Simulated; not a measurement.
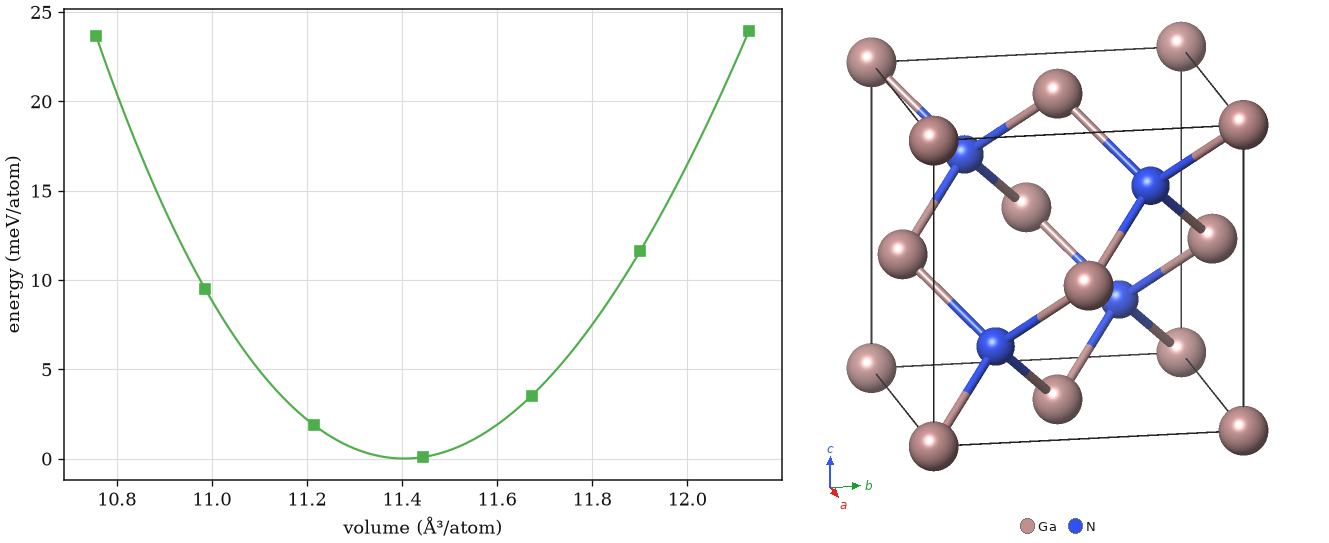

The plot gives the computed energy against volume for GaN, space group F-43m (No. 216). The conventional cell is drawn beside the plot.

Cell as given: a = 3.187 Å, b = 3.187 Å, c = 3.187 Å, α = 60.00°, β = 60.00°, γ = 60.00°; 2 atoms.

Method: plane-wave DFT, no spin polarisation; energies at scaled volumes of the given cell, shape and fractions fixed, counted from the fit's minimum, third-order Birch-Murnaghan fit. Level: PBE with D4.

- k mesh: 10×10×10
- occupations: Fermi–Dirac
- smearing width: 0.05 eV
- potentials: built-in PAW
- wave cutoff: 420 eV
- density cutoff: 1680 eV

**What equilibrium volume and bulk modulus follow from the curve?**

A third-order Birch–Murnaghan fit gives V0 = 11.40 Å³/atom, B0 = 186 GPa and B′ = 4.4.

Timing: the PBE+D4 equation of state behind this (2 atoms in its input) took 5.9 s of wall time on 2 threads of Intel Xeon Platinum 8375C (Ice Lake). The host was shared with other jobs. The program was a development build.
